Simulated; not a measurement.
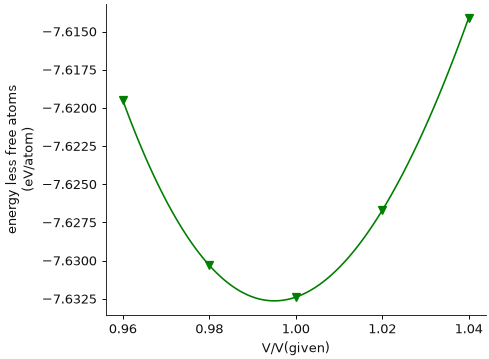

Plotted: energy less free atoms against V/V(given) for ZrPt, space group Pm-3m (No. 221).

Starting cell:
```xyz
2
Lattice="3.3601 0.0000 0.0000 0.0000 3.3601 0.0000 0.0000 0.0000 3.3601" Properties=species:S:1:pos:R:3 pbc="T T T"
Zr    1.6801    1.6801    1.6801
Pt    0.0000    0.0000    0.0000
```

Computed with an electronic-structure code: periodic Kohn-Sham DFT of a crystal at fixed atoms, scaled to the stated factor times the given cell; pressure positive in compression, energy less spherical unpolarised free atoms. Level: PBE.

method all-electron LAPW; relativity scalar; k mesh 10×10×10; occupations Fermi–Dirac; smearing width 0.05 eV; basis error target 1 (meV/atom); nucleus Gaussian.

V(given) is 18.97 Å³/atom.

From this curve and the settings, what does the calculation give for the pressure at the same points?

The pressure falls from 6.5 GPa at V/V(given) 0.96 to −6.7 GPa at 1.04, and changes sign near 1.00.

| V/V(given) | pressure (GPa) |
| --- | --- |
| 0.96 | 6.5 |
| 0.98 | 2.7 |
| 1.00 | −0.8 |
| 1.02 | −3.9 |
| 1.04 | −6.7 |

Limits of the calculation: no spin-orbit coupling on heavy atoms.

Time and hardware: 5 timed runs behind this (inputs of 2 atoms) took 24 to 38 s of wall time each (median 26 s), on one thread of Arm Neoverse V2. Launch command: `dft run input.yaml --threads 1 --pin off --max-ram 2048MiB --backend cpu --events-out ev --progress --plain --runs-dir out`. The hosts were shared, so the times are rough. The program was a development build.
